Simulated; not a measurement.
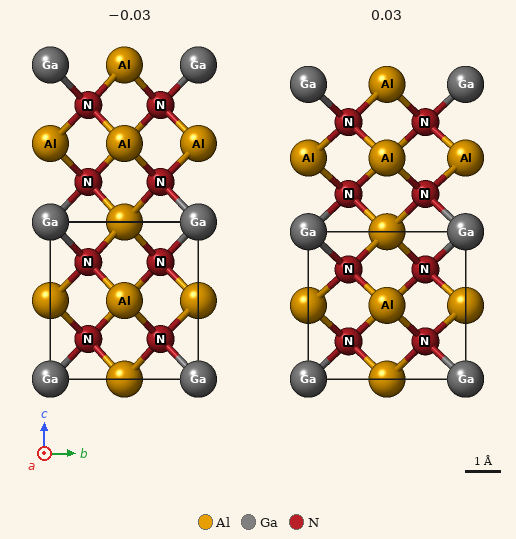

Solid Al3GaN4 (set up in P-43m), under biaxial strain in the a–b plane (c and atoms relaxed), with energies (extrapolated to zero smearing) counted from the relaxed crystal, which is the row at zero. The picture shows the first and the last member. A ball-and-stick model of the cell of the calculation, repeated 1 × 1 × 2 with one cell outlined, seen along the a axis.

Computed with an electronic-structure code: DFT r2SCAN, scalar-relativistic, plane waves, PAW. (plane-wave cutoff 500 eV; k-point mesh 6 × 6 × 6; occupations gaussian; smearing width 0.02 eV; no spin polarisation; force threshold 0.008 eV/Å)

| strain | energy (meV/atom) | a (Å) | c (Å) | band gap (eV) |
| --- | --- | --- | --- | --- |
| −0.03 | 19.12 | 4.269 | 4.532 | 3.82 |
| −0.015 | ? | ? | ? | ? |
| 0.0 | 0.00 | 4.401 | 4.401 | 4.00 |
| 0.015 | 4.21 | 4.467 | 4.329 | 3.81 |
| 0.03 | 16.14 | 4.533 | 4.252 | 3.65 |

Estimate the missing row from the others, and compare with the calculation.

Answer. A parabola through three neighbouring rows (−0.03, 0.0, 0.015) gives, with Lagrange weights, (0.3333)(19.12) + (1.0000)(0.00) + (−0.3333)(4.21) = 4.97 meV/atom. The calculation gives 4.58 meV/atom (a = 4.335 Å, c = 4.469 Å). The estimate is 0.39 meV/atom too high. For the gap a parabola through the rows −0.03, 0.0, 0.015 gives 4.00 eV, and the calculation 3.91 eV (semilocal gaps, lower than measured ones as a rule). From the first member to the last: Ga–N 1.929 → 1.966 Å, Al–N 1.874 → 1.910 Å.

The whole series:

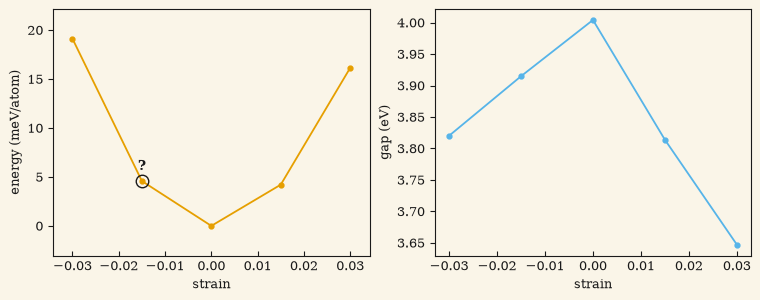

Each member starts from this one structure; whether another phase lies lower wasn't checked.

Wall-clock times with 8 atoms in the input, where recorded: r2SCAN single point, 11 s; r2SCAN cell relaxation (4 runs), 71 s to 1.7 min each. They ran on 2 threads of Intel Xeon at 2.5 GHz (Skylake/Cascade Lake). Launch command: `dft run input.yaml --threads 2 --pin off --max-ram 5120MiB --backend cpu --events-out ev --progress --plain --runs-dir out`. Each time covers all that its run computed. The hosts were shared, so the times are rough. The program was a development build.
